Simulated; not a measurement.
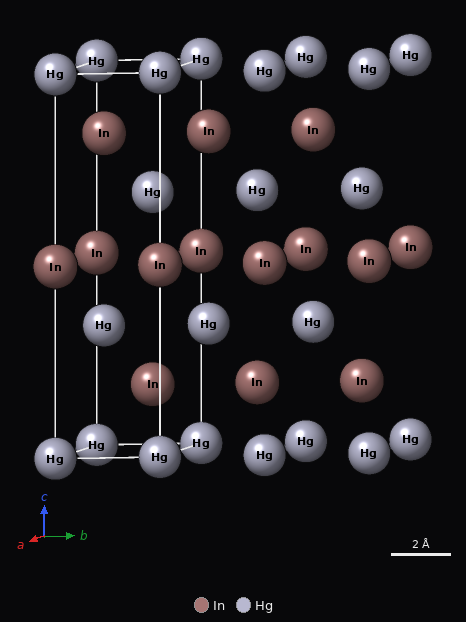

*The structure as given in the input (spheres-only view of the cell 3 times as large as that of the calculation, set on its symmetry axes, repeated 1 × 3 × 1, seen slightly off an axis).*

# InHg: geometry relaxation (part 1 of 2)

- system: InHg (R-3m, 2 atoms in the cell)
- method: DFT PBE, scalar-relativistic, plane waves, PAW, no spin polarisation

The structure derives from an entry of the Crystallography Open Database.

Input
```yaml
crystal:
  lattice:
    - [1.7919351749, 1.0345742557, 4.4039125988]
    - [-1.7919351749, 1.0345742557, 4.4039125988]
    - [0.0, -2.0691485113, 4.4039125988]
  atoms:
    - { symbol: In, position: [0.5, 0.5, 0.5] }
    - { symbol: Hg, position: [0.0, 0.0, 0.0] }
basis:
  ecutwfc: 420
  ecutrho_ratio: 4
kpoints:
  mp_grid: { grid: [12, 12, 12] }
hamiltonian:
  xc: pbe
scf:
  occupations: { method: gaussian, width: 0.05 }
output:
  forces: true
  stress: true
  eigenvalues: true
relax:
  f_tol: 0.01
  max_steps: 60
  cell: { stress_tol: 0.04 }
```

Hardware: 8 threads of Arm Neoverse V2, 24 GiB of memory available, shared host.

Run as:
```bash
dft run input.yaml --threads 8 --pin off --max-ram 15360MiB --backend cpu --events-out ev --progress --plain --runs-dir out
```

Output
```
Engine: dft, aarch64-unknown-linux-gnu
Pseudopotentials: kind: paw
Pseudopotential: In, paw, valence charge 13, recommended cutoff 420 eV (normal), In.paw
Pseudopotential: Hg, paw, valence charge 20, recommended cutoff 420 eV (normal), Hg.paw
Functional definition: PBE
  parameter kappa = 0.804
  parameter beta = 0.06672455060314922
  exchange = pbe_x(kappa = kappa, mu = beta*pi^2/3)
  correlation = pbe_c(beta = beta)
Crystal: 2 atoms, lattice volume = 48.986 Å³
Basis set: ecut = 420 eV, 933 PW (Γ), exchange–correlation on 72×72×72 points (8 copies of the dense FFT grid, shifted against one another)
Bands: 21, of which v1, the nominal top of the filled ones, is band 17 counted from 1 (16 counted from 0)
Symmetry: 12 space group operations
Space group: R-3m (ITA 166), of the structure as read, at distance tolerance 3.7e-5 Å
k-points: 189 of 1728
Non-local potential: In, projectors of the file, l = 0: 2, l = 1: 2, l = 2: 2, l = 3: 2
Non-local potential: Hg, projectors of the file, l = 0: 3, l = 1: 2, l = 2: 2, l = 3: 1
PAW form: soft (Blöchl's): semilocal exchange-correlation on the pseudo side does not see the compensation charge
PAW one-centre angular grid: In, 590 points (default); XC on 64 Gauss nodes
PAW one-centre angular grid: Hg, 590 points (default); XC on 64 Gauss nodes
Initial density: superposition of atomic densities (neutral atoms: chi_scale 0, normalization atom), corrected by the library's trained network
Initial wavefunctions: pseudopotential atomic-orbital guess
Functional: x = pbe(κ = 0.804, μ = 0.2195149727645171), c = pbe(β = 0.06672455060314922)
SCF iter   1: F=—  HF=-19411.254652 eV  |F-HF|=—  |Δ(HF+E_count)|=         —  Δρ=9.44e-4  dr2=4.56e-4  ethr=1.77e-3  ⟨swp⟩=6.0  Hψ=17499  notcnv=0
preconditioner: auto → Kerker (q_TF=auto, 2.554 Å⁻¹)  [metal: Δε(μ)=0.006 eV  Ē_g=14.401 eV  σ=0.050 eV  W_gap=0.07  n_scr=14 (ndim 8)  ℏωp=26.5 eV  f_vac=0.000  D(μ)=1.04/eV (n_scr^D=2)]
SCF iter   2: F=—  HF=-19411.255287 eV  |F-HF|=—  |Δ(HF+E_count)|=   6.35e-4  Δρ=6.53e-4  dr2=2.15e-4  ethr=1.38e-6  ⟨swp⟩=2.6  Hψ=8185  notcnv=0
SCF iter   3: F=—  HF=-19411.255314 eV  |F-HF|=—  |Δ(HF+E_count)|=   2.67e-5  Δρ=1.57e-4  dr2=2.01e-5  ethr=6.50e-7  ⟨swp⟩=2.1  Hψ=4595  notcnv=0
SCF iter   4: F=—  HF=-19411.255310 eV  |F-HF|=—  |Δ(HF+E_count)|=   3.67e-6  Δρ=7.20e-5  dr2=2.74e-6  ethr=6.08e-8  ⟨swp⟩=2.4  Hψ=5369  notcnv=0
SCF iter   5: F=—  HF=-19411.255311 eV  |F-HF|=—  |Δ(HF+E_count)|=   7.28e-7  Δρ=2.09e-5  dr2=1.96e-7  ethr=8.31e-9  ⟨swp⟩=2.0  Hψ=6458  notcnv=0
SCF iter   6: F=-19411.255311 eV  HF=-19411.255311 eV  |F-HF|=1.79e-8  |Δ(HF+E_count)|=   4.35e-8  Δρ=6.34e-6  dr2=1.83e-8  ethr=3.03e-10  ⟨swp⟩=6.1  Hψ=15303  notcnv=0
SCF 1 converged in 6 iterations: F = -19411.255311 eV  dr2 = 1.83e-8
  greatest PAW one-centre occupation: 1.000 electrons in one spin orbital (limit 2), on the Hg atom at site 1 (counted from 0), in its partial waves of l = 0
relax step   1: F+E_penalty+E_count = -19411.25531099 eV  Δ(F+E_penalty+E_count) = +0.000e0 eV  max|allowed force component| = 6.311e-30 eV/Å  Δτ_max = 0.0000 Å  P = +4.037 GPa  Ω = 48.986 Å³  (6 SCF iters, dr2 threshold 1.00e-7 eV, accepted)
Crystal: 2 atoms, lattice volume = 53.898 Å³
Basis set: ecut = 420 eV, 1041 PW (Γ), exchange–correlation on 72×72×72 points (8 copies of the dense FFT grid, shifted against one another)
Initial density: handed on by an earlier stage of this run
Initial wavefunctions: those handed on with the density
iter 1 solved again at ethr=8.16e-5 eV; its pass at ethr=3.10e-3 eV (dr2=2.69e-2 eV) is discarded
SCF iter   1: F=—  HF=-19411.323175 eV  |F-HF|=—  |Δ(HF+E_count)|=         —  Δρ=5.56e-3  dr2=2.84e-2  ethr=8.16e-5  ⟨swp⟩=1.0  Hψ=22304  notcnv=0
preconditioner: auto → Kerker (q_TF=auto, 2.514 Å⁻¹)  [metal: Δε(μ)=0.024 eV  Ē_g=13.965 eV  σ=0.050 eV  W_gap=0.25  n_scr=14 (ndim 8)  ℏωp=25.3 eV  f_vac=0.000  D(μ)=0.70/eV (n_scr^D=2)]
SCF iter   2: F=—  HF=-19411.317354 eV  |F-HF|=—  |Δ(HF+E_count)|=   5.82e-3  Δρ=2.89e-3  dr2=8.69e-3  ethr=8.16e-5  ⟨swp⟩=1.2  Hψ=4088  notcnv=0
SCF iter   3: F=—  HF=-19411.315292 eV  |F-HF|=—  |Δ(HF+E_count)|=   2.06e-3  Δρ=8.79e-4  dr2=5.59e-4  ethr=2.63e-5  ⟨swp⟩=2.0  Hψ=5205  notcnv=0
SCF iter   4: F=—  HF=-19411.315232 eV  |F-HF|=—  |Δ(HF+E_count)|=   6.01e-5  Δρ=1.75e-4  dr2=4.95e-5  ethr=1.69e-6  ⟨swp⟩=2.2  Hψ=5055  notcnv=0
SCF iter   5: F=—  HF=-19411.315226 eV  |F-HF|=—  |Δ(HF+E_count)|=   5.69e-6  Δρ=6.18e-5  dr2=3.74e-6  ethr=1.50e-7  ⟨swp⟩=2.1  Hψ=4999  notcnv=0
SCF iter   6: F=—  HF=-19411.315226 eV  |F-HF|=—  |Δ(HF+E_count)|=   1.39e-7  Δρ=2.10e-5  dr2=3.01e-7  ethr=1.13e-8  ⟨swp⟩=2.2  Hψ=5645  notcnv=0
SCF iter   7: F=-19411.315226 eV  HF=-19411.315226 eV  |F-HF|=9.64e-9  |Δ(HF+E_count)|=   8.83e-9  Δρ=6.33e-6  dr2=2.05e-8  ethr=6.06e-10  ⟨swp⟩=5.4  Hψ=16322  notcnv=0
SCF 2 converged in 7 iterations: F = -19411.315226 eV  dr2 = 2.05e-8
relax step   2: F+E_penalty+E_count = -19411.31522597 eV  Δ(F+E_penalty+E_count) = -5.991e-2 eV  max|allowed force component| = 8.415e-30 eV/Å  Δτ_max = 0.0000 Å  P = +0.340 GPa  Ω = 53.898 Å³  energy of the carried Pulay correction = -1.428e-3 eV  (7 SCF iters, dr2 threshold 2.00e-7 eV, accepted)
Crystal: 2 atoms, lattice volume = 54.397 Å³
iter 1 solved again at ethr=3.98e-7 eV; its pass at ethr=3.10e-3 eV (dr2=1.31e-4 eV) is discarded
SCF iter   1: F=—  HF=-19411.315853 eV  |F-HF|=—  |Δ(HF+E_count)|=         —  Δρ=5.23e-4  dr2=2.58e-4  ethr=3.98e-7  ⟨swp⟩=2.2  Hψ=21174  notcnv=0
eigensolver tolerance schedule calibrated: the retry pair's looser diagonalisation under-reported the residual by θ = 0.49 (0.13/decade); ethr = c·dr2/N_el runs at the constant in force after the calibration composes with the one it found (an armed cap, an earlier calibration), c = 6.3e-2
preconditioner: auto → Kerker (q_TF=auto, 2.510 Å⁻¹)  [metal: Δε(μ)=0.032 eV  Ē_g=13.871 eV  σ=0.050 eV  W_gap=0.34  n_scr=14 (ndim 8)  ℏωp=25.2 eV  f_vac=0.000  D(μ)=0.58/eV (n_scr^D=2)]
SCF iter   2: F=—  HF=-19411.315801 eV  |F-HF|=—  |Δ(HF+E_count)|=   5.20e-5  Δρ=2.65e-4  dr2=7.55e-5  ethr=3.98e-7  ⟨swp⟩=2.0  Hψ=4854  notcnv=0
SCF iter   3: F=—  HF=-19411.315782 eV  |F-HF|=—  |Δ(HF+E_count)|=   1.93e-5  Δρ=7.93e-5  dr2=6.75e-6  ethr=1.44e-7  ⟨swp⟩=2.0  Hψ=5251  notcnv=0
SCF iter   4: F=—  HF=-19411.315780 eV  |F-HF|=—  |Δ(HF+E_count)|=   1.17e-6  Δρ=1.95e-5  dr2=4.69e-7  ethr=1.29e-8  ⟨swp⟩=2.1  Hψ=5061  notcnv=0
SCF iter   5: F=-19411.315780 eV  HF=-19411.315780 eV  |F-HF|=2.31e-8  |Δ(HF+E_count)|=   9.33e-8  Δρ=7.58e-6  dr2=5.52e-8  ethr=3.81e-10  ⟨swp⟩=5.4  Hψ=15482  notcnv=0
SCF 3 converged in 5 iterations: F = -19411.315780 eV  dr2 = 5.52e-8
relax step   3: F+E_penalty+E_count = -19411.31578027 eV  Δ(F+E_penalty+E_count) = -5.543e-4 eV  max|allowed force component| = 8.940e-30 eV/Å  Δτ_max = 0.0000 Å  P = +0.084 GPa  Ω = 54.397 Å³  energy of the carried Pulay correction = -1.565e-3 eV  (5 SCF iters, dr2 threshold 2.00e-7 eV, accepted)
Crystal: 2 atoms, lattice volume = 54.575 Å³
Basis set: ecut = 420 eV, 1065 PW (Γ), exchange–correlation on 72×72×72 points (8 copies of the dense FFT grid, shifted against one another)
iter 1 solved again at ethr=8.29e-8 eV; its pass at ethr=3.10e-3 eV (dr2=2.73e-5 eV) is discarded
SCF iter   1: F=—  HF=-19411.315813 eV  |F-HF|=—  |Δ(HF+E_count)|=         —  Δρ=2.03e-4  dr2=3.64e-5  ethr=8.29e-8  ⟨swp⟩=3.4  Hψ=23497  notcnv=0
preconditioner: auto → Kerker (q_TF=auto, 2.509 Å⁻¹)  [metal: Δε(μ)=0.028 eV  Ē_g=13.850 eV  σ=0.050 eV  W_gap=0.31  n_scr=14 (ndim 8)  ℏωp=25.1 eV  f_vac=0.000  D(μ)=0.56/eV (n_scr^D=2)]
SCF iter   2: F=—  HF=-19411.315805 eV  |F-HF|=—  |Δ(HF+E_count)|=   8.05e-6  Δρ=9.96e-5  dr2=9.95e-6  ethr=8.29e-8  ⟨swp⟩=2.2  Hψ=4793  notcnv=0
SCF iter   3: F=—  HF=-19411.315803 eV  |F-HF|=—  |Δ(HF+E_count)|=   2.48e-6  Δρ=3.00e-5  dr2=7.64e-7  ethr=3.01e-8  ⟨swp⟩=2.0  Hψ=5162  notcnv=0
SCF iter   4: F=-19411.315802 eV  HF=-19411.315803 eV  |F-HF|=2.35e-8  |Δ(HF+E_count)|=   9.78e-8  Δρ=6.23e-6  dr2=4.72e-8  ethr=1.86e-10  ⟨swp⟩=3.6  Hψ=15014  notcnv=0
SCF 4 converged in 4 iterations: F = -19411.315802 eV  dr2 = 4.72e-8
relax step   4: F+E_penalty+E_count = -19411.31580249 eV  Δ(F+E_penalty+E_count) = -2.223e-5 eV  max|allowed force component| = 3.287e-29 eV/Å  Δτ_max = 0.0000 Å  P = -0.019 GPa  Ω = 54.575 Å³  energy of the carried Pulay correction = -1.613e-3 eV  (4 SCF iters, dr2 threshold 6.13e-8 eV, accepted)
Initial wavefunctions: pseudopotential atomic-orbital guess (no wavefunctions were taken with the density)
iter 1 solved again at ethr=3.82e-8 eV; its pass at ethr=3.10e-3 eV (dr2=1.26e-5 eV) is discarded
SCF iter   1: F=—  HF=-19411.316693 eV  |F-HF|=—  |Δ(HF+E_count)|=         —  Δρ=3.41e-4  dr2=5.13e-6  ethr=3.82e-8  ⟨swp⟩=3.6  Hψ=28136  notcnv=0
preconditioner: auto → Kerker (q_TF=auto, 2.509 Å⁻¹)  [metal: Δε(μ)=0.029 eV  Ē_g=13.848 eV  σ=0.050 eV  W_gap=0.31  n_scr=14 (ndim 8)  ℏωp=25.1 eV  f_vac=0.000  D(μ)=0.56/eV (n_scr^D=0)]
SCF iter   2: F=—  HF=-19411.317008 eV  |F-HF|=—  |Δ(HF+E_count)|=   3.15e-4  Δρ=1.72e-4  dr2=1.16e-6  ethr=1.56e-8  ⟨swp⟩=2.9  Hψ=7710  notcnv=0
SCF iter   3: F=—  HF=-19411.317116 eV  |F-HF|=—  |Δ(HF+E_count)|=   1.08e-4  Δρ=2.44e-5  dr2=5.50e-8  ethr=3.52e-9  ⟨swp⟩=2.0  Hψ=6222  notcnv=0
SCF iter   4: F=—  HF=-19411.317118 eV  |F-HF|=—  |Δ(HF+E_count)|=   1.65e-6  Δρ=2.14e-6  dr2=2.51e-9  ethr=1.67e-10  ⟨swp⟩=2.1  Hψ=5534  notcnv=0
SCF iter   5: F=—  HF=-19411.317118 eV  |F-HF|=—  |Δ(HF+E_count)|=   1.26e-8  Δρ=5.68e-7  dr2=4.19e-10  ethr=7.60e-12  ⟨swp⟩=2.8  Hψ=6274  notcnv=0
SCF iter   6: F=—  HF=-19411.317118 eV  |F-HF|=—  |Δ(HF+E_count)|=  4.73e-11  Δρ=2.43e-7  dr2=4.41e-11  ethr=1.27e-12  ⟨swp⟩=2.8  Hψ=6569  notcnv=0
SCF iter   7: F=-19411.317118 eV  HF=-19411.317118 eV  |F-HF|=7.28e-12  |Δ(HF+E_count)|=  7.28e-12  Δρ=6.49e-8  dr2=3.23e-12  ethr=1.00e-12  ⟨swp⟩=5.5  Hψ=16139  notcnv=0
SCF 5 converged in 7 iterations: F = -19411.317118 eV  dr2 = 3.23e-12
relax step   5: F+E_penalty+E_count = -19411.31711761 eV  Δ(F+E_penalty+E_count) = -1.315e-3 eV  max|allowed force component| = 3.408e-28 eV/Å  Δτ_max = 0.0000 Å  P = -0.038 GPa  Ω = 54.575 Å³  stress off target by 5.05e-2 GPa  SCF on the basis re-selected at this cell (its energy is not comparable with the rows above)  (7 SCF iters)
basis re-selected at this cell: Δ(F+E_penalty+E_count) = -1.315e-3 eV, ΔP = -0.019 GPa vs the last step (what re-selecting the basis moved, of the pressure what is left beyond the Pulay correction that the steps carried, after the strain that the cell walked since its last selection, with what the two solves' SCF thresholds leave and, on support functions, any second-order correction that the steps lacked; it is no measure of the basis error at this ecutwfc). This SCF's stress stands 5.05e-2 GPa from its target on what of the cell is left free (relax.cell.stress_tol is 4.00e-2 GPa) and its largest allowed force component is 3.41e-28 eV/Å (relax.f_tol is 1.00e-2 eV/Å): not within both, so this SCF does not close the relaxation
Crystal: 2 atoms, lattice volume = 54.523 Å³
iter 1 solved again at ethr=7.99e-9 eV; its pass at ethr=3.10e-3 eV (dr2=2.64e-6 eV) is discarded
SCF iter   1: F=—  HF=-19411.317146 eV  |F-HF|=—  |Δ(HF+E_count)|=         —  Δρ=4.32e-5  dr2=2.09e-6  ethr=7.99e-9  ⟨swp⟩=3.0  Hψ=21830  notcnv=0
preconditioner: auto → Kerker (q_TF=auto, 2.509 Å⁻¹)  [metal: Δε(μ)=0.026 eV  Ē_g=13.851 eV  σ=0.050 eV  W_gap=0.29  n_scr=14 (ndim 8)  ℏωp=25.1 eV  f_vac=0.000  D(μ)=0.57/eV (n_scr^D=2)]
SCF iter   2: F=—  HF=-19411.317145 eV  |F-HF|=—  |Δ(HF+E_count)|=   8.41e-7  Δρ=2.27e-5  dr2=7.08e-7  ethr=6.33e-9  ⟨swp⟩=1.6  Hψ=4653  notcnv=0
SCF iter   3: F=—  HF=-19411.317145 eV  |F-HF|=—  |Δ(HF+E_count)|=   1.85e-7  Δρ=7.09e-6  dr2=8.12e-8  ethr=2.15e-9  ⟨swp⟩=2.0  Hψ=4859  notcnv=0
SCF iter   4: F=-19411.317145 eV  HF=-19411.317145 eV  |F-HF|=2.62e-9  |Δ(HF+E_count)|=   2.00e-8  Δρ=2.11e-6  dr2=5.65e-9  ethr=1.93e-11  ⟨swp⟩=3.4  Hψ=15269  notcnv=0
SCF 6 converged in 4 iterations: F = -19411.317145 eV  dr2 = 5.65e-9
```

The PBE cell relaxation behind this (2 atoms in its input) took 9.6 s of wall time on 8 threads of Arm Neoverse V2. The machine was shared with other jobs. The program was a development build.
